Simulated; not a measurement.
Single-point calculation of TlF

TlF (2 atoms in the cell), computed with DFT, PBE, plane waves, PAW, spin-orbit coupling.

The structure derives from an entry of the Crystallography Open Database. Some settings of this run were made unusual or wrong on purpose. Figures and captions count atoms from 1; the log counts them from 0 in places.

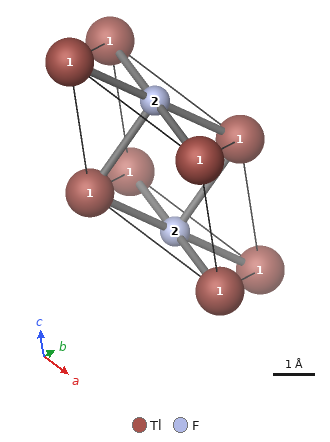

Figure 1. The input geometry (ball-and-stick view of the reduced cell, seen slightly off an axis; atoms are numbered from 1 in the order of the input). An atom can appear more than once, as a periodic image. Near neighbours in the periodic cell (some may lie outside the picture): Tl has 6 F at 2.83 to 2.84 Å; F has 6 Tl at 2.83 to 2.84 Å.

What the run reported:

| quantity | value |
| --- | --- |
| outcome | converged |
| space group (tolerance 0.01 Å) | I4/mmm (139) |
| electrons treated | 20 |
| free energy | −12288.7804 eV |
| Fermi energy | 5.766 eV |
| net moment of the cell | 0.00 μB |
| integrated absolute moment | 0.00 μB |
| pressure | −0.02 GPa |
| largest force (length of the vector) | under 0.001 eV/Å |
| hardware | 4 threads of Arm Neoverse V1, 24 GiB of memory available, shared host |
| wall time | 7.1 s (CPU time 28 s) |
| peak memory | 0.52 GiB |

Remarks:

A setting was made wrong on purpose: an extremely tight threshold (`scf.convergence.dr2_threshold`). The threshold was met all the same, at the cost of more iterations.

Input:
```yaml
crystal:
  lattice:
    - [0.0, 2.8407577808, 2.8445320564]
    - [2.8328127302, 0.0, 2.8445320564]
    - [2.8328127302, 2.8407577808, 0.0]
  atoms:
    - { symbol: Tl, position: [0.0, 0.0, 0.0] }
    - { symbol: F, position: [0.5, 0.5, 0.5] }
basis:
  ecutwfc: 420
  ecutrho_ratio: 4
kpoints:
  mp_grid: { grid: [8, 8, 8] }
hamiltonian:
  xc: pbe
scf:
  occupations: { method: gaussian, width: 0.05 }
  convergence: { dr2_threshold: 1.0e-20 }
  max_iter: 100
output:
  forces: true
  stress: true
magnetization:
  noncollinear: true
  spin_orbit: true
```

Run as:
```bash
dft run input.yaml --threads 4 --pin off --max-ram 7168MiB --backend cpu --events-out ev --progress --plain --runs-dir out
```

Output:
```
Engine: dft, aarch64-unknown-linux-gnu
Pseudopotentials: kind: paw_fr
Pseudopotential: Tl, paw_fr, valence charge 13, recommended cutoff 420 eV (normal), Tl.paw#standard-fr
Pseudopotential: F, paw_fr, valence charge 7, recommended cutoff 420 eV (normal), F.paw#standard-fr
Functional definition: PBE
  parameter kappa = 0.804
  parameter beta = 0.06672455060314922
  exchange = pbe_x(kappa = kappa, mu = beta*pi^2/3)
  correlation = pbe_c(beta = beta)
non-collinear run that drives no moment, with spin-orbit: no starting moment large enough to seed its density (crystal.atoms[].spin), no starting occupations that ask for one, no magnetisation constraint and no magnetic field, so the semilocal B_xc is pinned to zero
Crystal: 2 atoms, lattice volume = 45.782 Å³
Basis set: ecut = 420 eV, 893 PW (Γ), exchange–correlation on 54×54×54 points (8 copies of the dense FFT grid, shifted against one another)
Bands: 28, of which v1, the nominal top of the filled ones, is band 20 counted from 1 (19 counted from 0)
Symmetry: 8 space group operations + 8 with time reversal
Magnetic group: BNS 69.522 (UNI 620), of the structure as read, at distance tolerance 3.6e-5 Å
k-points: 95 of 512
Projection manifold: j_resolved (fully-relativistic pseudo-atomic orbitals)
Non-local potential: Tl, projectors of the file, l = 0: 2, l = 1: 4, l = 2: 4, l = 3: 2
Non-local potential: F, projectors of the file, l = 0: 2, l = 1: 4, l = 2: 2
PAW form: soft (Blöchl's): semilocal exchange-correlation on the pseudo side does not see the compensation charge
PAW one-centre angular grid: Tl, 590 points (default); XC on 64 Gauss nodes
PAW one-centre angular grid: F, 110 points (default); XC on 64 Gauss nodes
Initial density: superposition of atomic densities (chi_scale 0.1, normalization cell, long waves kept (reshape's long-wave potential 0.01 eV rms))
Initial wavefunctions: pseudopotential atomic-orbital guess
Functional: x = pbe(κ = 0.804, μ = 0.2195149727645171), c = pbe(β = 0.06672455060314922)
SCF iter   1: F=—  HF=-12293.440890 eV  |F-HF|=—  |Δ(HF+E_count)|=         —  Δρ=2.55e-1  dr2=2.89e1  dr2_m=0.00e0 (ungated)  ethr=3.10e-3  |M|=0.00e0 ∫|m|=0.00e0 μB  |m|>n=0.0e0 m-floor=0.0e0 τ_xc=0.0e0  β_m=0.30  ⟨swp⟩=8.3  Hψ=7622  notcnv=0  defer=18
preconditioner: auto → none  [insulator: Δε(μ)=0.287 eV  Ē_g=15.170 eV  σ=0.050 eV  W_gap=1.00  n_scr=14 (ndim 8)  ℏωp=24.5 eV  f_vac=0.000  D(μ)=0.00/eV (n_scr^D=0)  ε∞_Penn≈3.6]
SCF iter   2: F=—  HF=-12290.090577 eV  |F-HF|=—  |Δ(HF+E_count)|=    3.35e0  Δρ=1.20e-1  dr2=4.80e0  dr2_m=0.00e0 (ungated)  ethr=3.10e-3  |M|=0.00e0 ∫|m|=0.00e0 μB  |m|>n=0.0e0 m-floor=0.0e0 τ_xc=0.0e0  β_m=0.26  ⟨swp⟩=4.0  Hψ=3889  notcnv=0  defer=190
SCF iter   3: F=—  HF=-12288.874690 eV  |F-HF|=—  |Δ(HF+E_count)|=    1.22e0  Δρ=3.74e-2  dr2=5.65e-1  dr2_m=0.00e0 (ungated)  ethr=3.10e-3  |M|=0.00e0 ∫|m|=0.00e0 μB  |m|>n=0.0e0 m-floor=0.0e0 τ_xc=0.0e0  β_m=0.47  ⟨swp⟩=2.0  Hψ=2945  notcnv=0  defer=190
SCF iter   4: F=—  HF=-12288.819241 eV  |F-HF|=—  |Δ(HF+E_count)|=   5.54e-2  Δρ=2.38e-2  dr2=2.04e-1  dr2_m=0.00e0 (ungated)  ethr=2.83e-3  |M|=0.00e0 ∫|m|=0.00e0 μB  |m|>n=0.0e0 m-floor=0.0e0 τ_xc=0.0e0  β_m=0.53  ⟨swp⟩=2.0  Hψ=2945  notcnv=0  defer=190
SCF iter   5: F=—  HF=-12288.780353 eV  |F-HF|=—  |Δ(HF+E_count)|=   3.89e-2  Δρ=3.98e-3  dr2=6.14e-3  dr2_m=0.00e0 (ungated)  ethr=1.02e-3  |M|=0.00e0 ∫|m|=0.00e0 μB  |m|>n=0.0e0 m-floor=0.0e0 τ_xc=0.0e0  β_m=0.64  ⟨swp⟩=2.2  Hψ=2266  notcnv=0  defer=190
SCF iter   6: F=—  HF=-12288.780552 eV  |F-HF|=—  |Δ(HF+E_count)|=   1.99e-4  Δρ=1.35e-3  dr2=7.94e-4  dr2_m=0.00e0 (ungated)  ethr=3.07e-5  |M|=0.00e0 ∫|m|=0.00e0 μB  |m|>n=0.0e0 m-floor=0.0e0 τ_xc=0.0e0  β_m=0.80  ⟨swp⟩=2.2  Hψ=1865  notcnv=0  defer=190
SCF iter   7: F=—  HF=-12288.780410 eV  |F-HF|=—  |Δ(HF+E_count)|=   1.42e-4  Δρ=2.83e-4  dr2=4.27e-5  dr2_m=0.00e0 (ungated)  ethr=3.97e-6  |M|=0.00e0 ∫|m|=0.00e0 μB  |m|>n=0.0e0 m-floor=0.0e0 τ_xc=0.0e0  β_m=0.80  ⟨swp⟩=1.9  Hψ=1424  notcnv=0  defer=190
SCF iter   8: F=—  HF=-12288.780401 eV  |F-HF|=—  |Δ(HF+E_count)|=   9.30e-6  Δρ=1.05e-4  dr2=5.97e-6  dr2_m=0.00e0 (ungated)  ethr=2.13e-7  |M|=0.00e0 ∫|m|=0.00e0 μB  |m|>n=0.0e0 m-floor=0.0e0 τ_xc=0.0e0  β_m=0.90  ⟨swp⟩=1.4  Hψ=1308  notcnv=0  defer=190
SCF iter   9: F=—  HF=-12288.780396 eV  |F-HF|=—  |Δ(HF+E_count)|=   4.63e-6  Δρ=1.87e-5  dr2=2.14e-7  dr2_m=0.00e0 (ungated)  ethr=2.99e-8  |M|=0.00e0 ∫|m|=0.00e0 μB  |m|>n=0.0e0 m-floor=0.0e0 τ_xc=0.0e0  β_m=0.95  ⟨swp⟩=1.9  Hψ=1468  notcnv=0  defer=190
SCF iter  10: F=—  HF=-12288.780398 eV  |F-HF|=—  |Δ(HF+E_count)|=   1.37e-6  Δρ=2.93e-7  dr2=4.14e-11  dr2_m=0.00e0 (ungated)  ethr=1.07e-9  |M|=0.00e0 ∫|m|=0.00e0 μB  |m|>n=0.0e0 m-floor=0.0e0 τ_xc=0.0e0  β_m=0.94  ⟨swp⟩=2.1  Hψ=1549  notcnv=0  defer=190
SCF iter  11: F=—  HF=-12288.780398 eV  |F-HF|=—  |Δ(HF+E_count)|=  7.28e-11  Δρ=1.03e-7  dr2=2.87e-12  dr2_m=0.00e0 (ungated)  ethr=2.07e-13 (applied; sched 1.00e-12)  |M|=0.00e0 ∫|m|=0.00e0 μB  |m|>n=0.0e0 m-floor=0.0e0 τ_xc=0.0e0  β_m=0.91  ⟨swp⟩=2.8  Hψ=2291  notcnv=0  defer=190
SCF iter  12: F=—  HF=-12288.780398 eV  |F-HF|=—  |Δ(HF+E_count)|=    0.00e0  Δρ=1.16e-8  dr2=4.70e-14  dr2_m=0.00e0 (ungated)  ethr=1.44e-14 (applied; sched 1.00e-12)  |M|=0.00e0 ∫|m|=0.00e0 μB  |m|>n=0.0e0 m-floor=0.0e0 τ_xc=0.0e0  β_m=0.92  ⟨swp⟩=2.0  Hψ=2090  notcnv=0  defer=190
SCF iter  13: F=—  HF=-12288.780398 eV  |F-HF|=—  |Δ(HF+E_count)|=    0.00e0  Δρ=9.76e-10  dr2=3.13e-16  dr2_m=0.00e0 (ungated)  ethr=2.35e-16 (applied; sched 1.00e-12)  |M|=0.00e0 ∫|m|=0.00e0 μB  |m|>n=0.0e0 m-floor=0.0e0 τ_xc=0.0e0  β_m=0.95  ⟨swp⟩=2.5  Hψ=2105  notcnv=0  defer=190
SCF iter  14: F=—  HF=-12288.780398 eV  |F-HF|=—  |Δ(HF+E_count)|=    0.00e0  Δρ=1.37e-10  dr2=3.56e-18  dr2_m=0.00e0 (ungated)  ethr=1.56e-18 (applied; sched 1.00e-12)  |M|=0.00e0 ∫|m|=0.00e0 μB  |m|>n=0.0e0 m-floor=0.0e0 τ_xc=0.0e0  β_m=0.97  ⟨swp⟩=2.0  Hψ=2094  notcnv=0  defer=190
SCF iter  15: F=—  HF=-12288.780398 eV  |F-HF|=—  |Δ(HF+E_count)|=  5.46e-12  Δρ=1.81e-11  dr2=8.62e-20  dr2_m=0.00e0 (ungated)  ethr=9.19e-19 (applied; sched 1.00e-12)  |M|=0.00e0 ∫|m|=0.00e0 μB  |m|>n=0.0e0 m-floor=0.0e0 τ_xc=0.0e0  β_m=0.99  ⟨swp⟩=1.0  Hψ=1235  notcnv=0  defer=190
SCF iter  16: F=-12288.780398 eV  HF=-12288.780398 eV  |F-HF|=5.46e-12  |Δ(HF+E_count)|=  7.28e-12  Δρ=5.57e-12  dr2=8.64e-21  dr2_m=0.00e0 (ungated)  ethr=1.00e-12  |M|=0.00e0 ∫|m|=0.00e0 μB  |m|>n=0.0e0 m-floor=0.0e0 τ_xc=0.0e0  ⟨swp⟩=1.0  Hψ=1710  notcnv=0
SCF 1 converged in 16 iterations: F = -12288.780398 eV  dr2 = 8.64e-21
  greatest PAW one-centre occupation: 0.968 electrons in one spin orbital (limit 2), on the Tl atom at site 0 (counted from 0), in its partial waves of l = 2
```

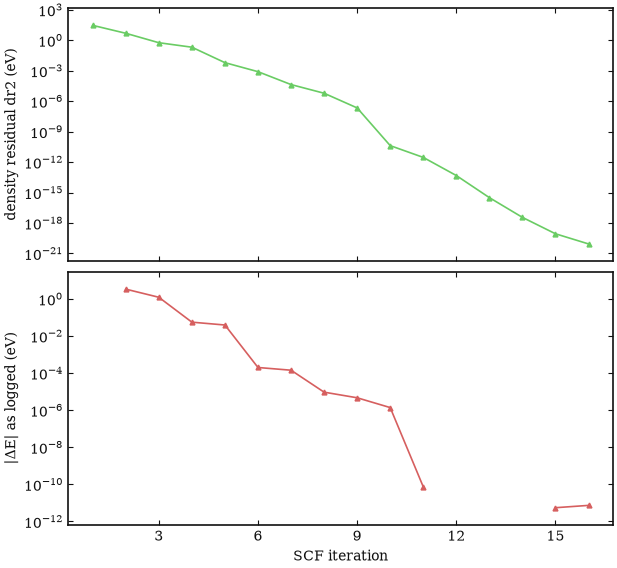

Figure 2. Convergence of the self-consistent field: density residual dr2 and size of the energy change against the SCF iteration. The residual falls at every step.

```
SCF converged after 16 iterations
Magnetization: |M| = 0.0000 μB,  M = (+0.0000, +0.0000, +0.0000) μB
Absolute magnetization: 0.0000 μB (∫|m|)
  site 0: m = (+0.0000, +0.0000, +0.0000) μB, |m| = 0.0000 μB  (R = 1.17 Å)
  site 1: m = (+0.0000, +0.0000, +0.0000) μB, |m| = 0.0000 μB  (R = 1.17 Å)
Free energy (F): -12288.780398 eV
Harris-Foulkes:  -12288.780398 eV  (|F-HF|=5.46e-12)
Internal energy: -12288.780398 eV  (E = F + TS)
E sigma→0 (E₀):  -12288.780398 eV
Fermi energy:    5.766488 eV
--- Per-component energies (eV) ---
  E_band       = -59.202807
  E_kinetic    = 537.264788
  E_local      = -1568.876488  (includes V_loc(G=0)·N_el)
  E_nonlocal   = 390.302934
  E_hartree    = 580.286958
  E_xc         = -310.977222
  E_vxc        = -244.715002  (∫ρ·V_xc dr)
  E_paw        = -10398.108590  (= ΣΔE_a)
  E_vpaw       = -333.755038  (= ΣTr[D̂ρ^β])
  E_aug_tail   = 0.002084  (compensation charges beyond the density's cutoff)
  E_ewald      = -1518.674861
  E_smearing   = -0.000000  (= −TS)
  E_closure    = 0.000000  (closes the sum)
  Σ components = -12288.780398   (vs F -12288.780398, Δ=0.00e0)
--- Forces (eV/Å), atoms counted from 1 ---
  atom   1  Tl     0.00000000    -0.00000000     0.00000000
  atom   2  F      0.00000000    -0.00000000    -0.00000000
  max |Σ_I F_I| component: 4.73e-29 eV/Å
--- Stress (GPa, compression-positive) ---
        0.043209      -0.000000       0.000000
       -0.000000      -0.036863       0.000000
        0.000000       0.000000      -0.073505
  P = ⅓ Tr σ = -0.0224 GPa (-0.224 kbar)
```
